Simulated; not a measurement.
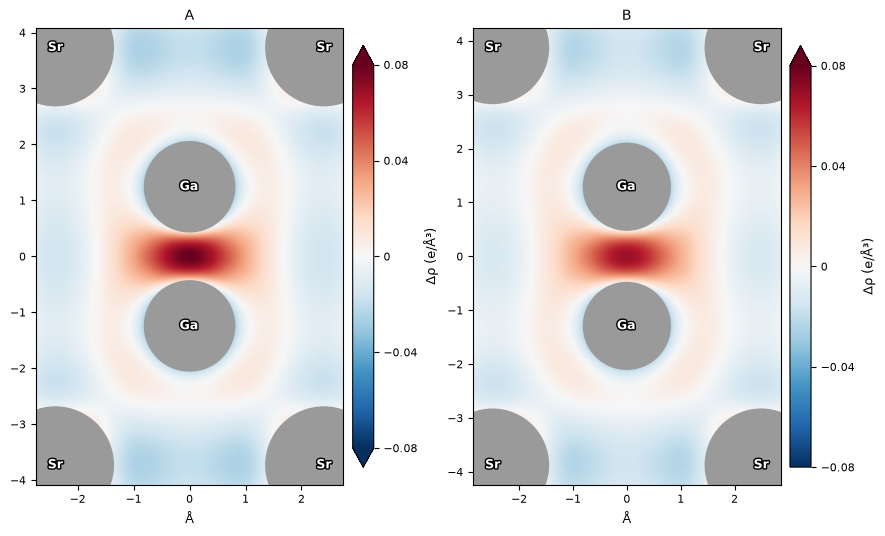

SrGa₂: deformation density on the (110) plane of the conventional cell at two volumes, with the same fractional coordinates and one colour scale. Grey discs cover the cores.

Space group P6/mmm. The cell comes from a database of computed structures, not from a measurement.

The calculation used an electronic-structure code, DFT LDA, scalar-relativistic, plane waves, PAW.

Question: How do the two volumes compare, and how does the bonding charge respond?

Answer: B is the larger cell: B has 112 % of the volume of A.
- From A to B, Ga–Ga goes from 2.49 to 2.58 Å, and Δρ at its midpoint from +0.08 to +0.07 e/Å³.
- From A to B, Ga–Sr goes from 3.46 to 3.59 Å, and Δρ at its midpoint stays at about zero.
- The pressure is −3.0 GPa in A and −6.4 GPa in B.
- The rearranged charge is 0.17 e an atom in A and 0.17 e in B.

Of two timed runs behind this (inputs of 3 atoms), the shorter took 21 s of wall time and the longer 22 s, on one thread of Arm Neoverse V1. The hosts were shared, so the times are rough. The program was a development build.
